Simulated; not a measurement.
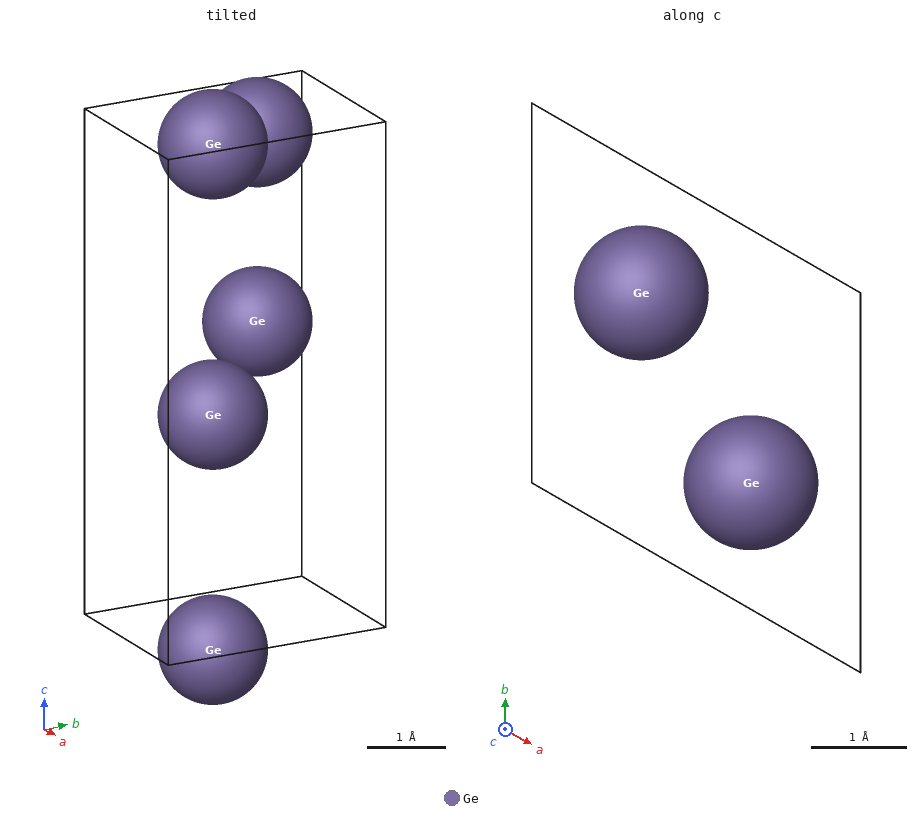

Structure drawing (spheres-only), viewed slightly off an axis and along the c axis. The wireframe shows the conventional unit cell.

How many atoms count towards one cell?

Answer. 4 (germanium), counting shared atoms by their share.

What are the crystal system and the lattice centring?

Answer. Primitive hexagonal lattice; the crystal system is trigonal.

Identify the space group.

Answer. P3m1 (No. 156), with Ge on 1c, Ge on 1b, Ge on 1c and Ge on 1b.

Origin of the cell: a structure listed in the Materials Project. The cell was then strained or its atoms displaced on purpose. It went into a calculation with the program.

At this level of theory the run's own cell isn't at rest (force components up to 2.4 eV/Å), so its distances can differ from those at equilibrium, the more so the softer the solid.

Cost: the PBEsol single point behind this (4 atoms in its input) took 21 s on one thread of Intel Xeon Platinum 8488C (Sapphire Rapids), with a peak memory of 0.59 GiB. The host was shared with other jobs. The program was a development build.
